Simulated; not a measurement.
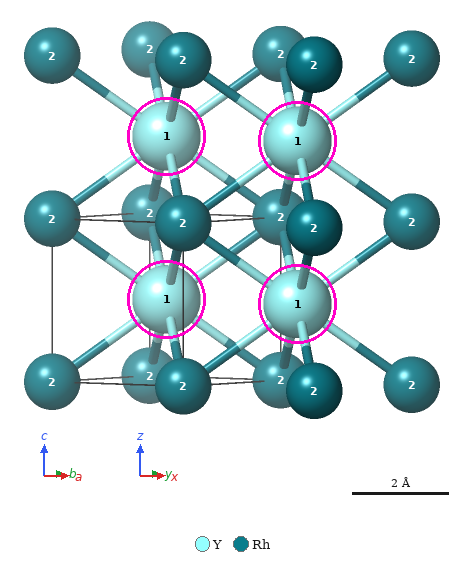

Energy scan for crystalline YRh (Pm-3m), in which Y1 (one in each cell of 2 atoms) is moved over the plane of the Cartesian directions [1 1 0] and z, all else fixed. The picture shows the reference cell. The ringed atoms are those of the scanned coordinate. A ball-and-stick model of the cell of the calculation, repeated 2 × 1 × 2 with one cell outlined, seen nearly along the normal of the scanned plane.

All numbers below come from an electronic-structure code, DFT r2SCAN, scalar-relativistic, plane waves, PAW. (plane-wave cutoff 500 eV; k-point mesh 14 × 14 × 14; occupations gaussian; smearing width 0.15 eV; no spin polarisation). Energies (free energies at the smearing named) are counted from the cell as listed in its source, which wasn't relaxed.

Input
```yaml
crystal:
  lattice:
    - [3.407, 0.0, 0.0]
    - [0.0, 3.407, 0.0]
    - [0.0, 0.0, 3.407]
  atoms:
    - { symbol: "Y", position: [0.5, 0.5, 0.5] }
    - { symbol: Rh, position: [0.0, 0.0, 0.0] }
basis:
  ecutwfc: 500
kpoints:
  mp_grid: { grid: [14, 14, 14] }
hamiltonian:
  xc: r2scan
scf:
  occupations: { method: gaussian, width: 0.15 }
output:
  forces: true
  stress: true
  eigenvalues: true
```

Command:
```bash
dft run input.yaml --threads 1 --pin off --max-ram 2560MiB --backend cpu --events-out ev --progress --plain --runs-dir out
```

**What energies does the calculation give on a grid with rows −0.20, −0.10, 0.00, 0.10, 0.20 and columns −0.20, −0.10, 0.00, 0.10, 0.20 (displacement along [1 1 0] (Å); displacement along z (Å))?**

Rows: displacement along [1 1 0] (Å); columns: displacement along z (Å); values in meV/cell.

```
       −0.20  −0.10  0.00  0.10   0.20
−0.20  161.4   98.9  78.1  98.9  161.4
−0.10   97.4   38.7  19.2  38.7   97.4
 0.00   76.6   19.1   0.0  19.1   76.6
 0.10   97.4   38.7  19.2  38.7   97.4
 0.20  161.4   98.9  78.1  98.9  161.4
```

In pairs of (displacement along [1 1 0] (Å); displacement along z (Å)): the lowest computed point lies at (0.00, 0.00) (0.0 meV/cell), the highest at (−0.20, −0.20), (0.20, 0.20), (0.20, −0.20), (−0.20, 0.20) (161.4 meV/cell).  Over the ranges scanned the energy rises by about as much along both axes.

As a map, interpolated between the computed points (dots):

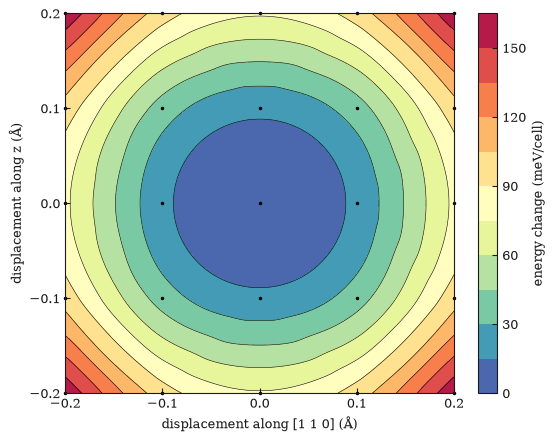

Time and hardware: 9 of the runs behind this (r2SCAN single point; inputs of 2 atoms) took 15 s to 3.4 min of wall time each (median 89 s), on one thread of Arm Neoverse V1. The hosts were shared, so the times are rough. The program was a development build.
